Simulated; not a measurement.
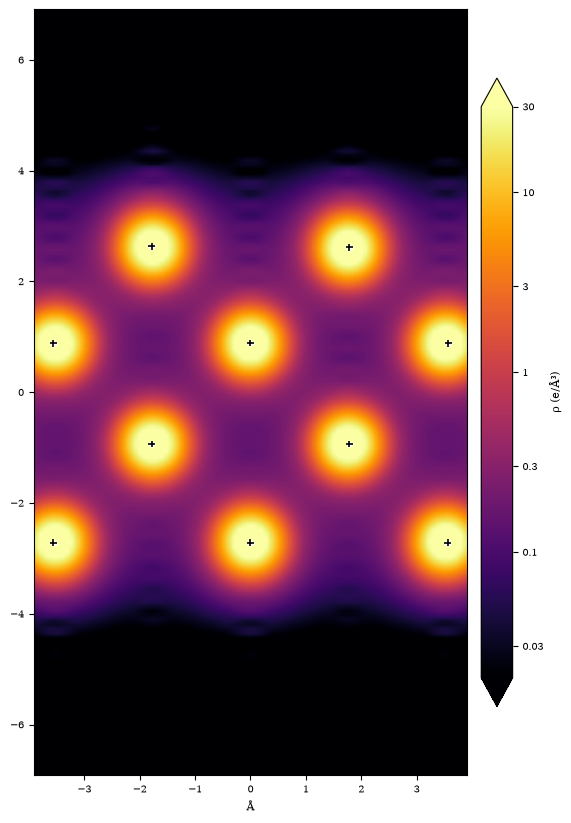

The valence electron density on a plane through atoms (crosses mark nuclei in the plane).

These are results of DFT PBE+D3(BJ), scalar-relativistic, plane waves, PAW, not measurements.

Candidates:
A. SiH4Pt4Se8 (slab), a = 7.54 Å, b = 7.54 Å, c = 22.55 Å, α = 90.00°, β = 90.00°, γ = 120.00°. 
B. PtSe2 (slab), a = 7.54 Å, b = 7.54 Å, c = 18.56 Å, α = 90.00°, β = 90.00°, γ = 120.00°. 
C. Cu (slab), a = 5.04 Å, b = 5.04 Å, c = 25.83 Å, α = 90.00°, β = 90.00°, γ = 90.00°. Computed without spin polarisation.

Which candidate gave the map?

Answer. Candidate C: Cu on the (110) plane of the calculation cell, a cut from vacuum to vacuum, which holds Cu. Cu–Cu (2.48 Å): the density is about 0.3 e/Å³ at the midpoint. Cu–Cu (2.52 Å): ρ at the midpoint is about 0.28 e/Å³.

Cost: 3 timed runs behind this (inputs of 12 to 17 atoms) needed 22 s to 3.6 min of wall time each, on 4 threads of various AMD EPYC and Intel Xeon processors. The hosts were shared with other jobs. The program was a development build.
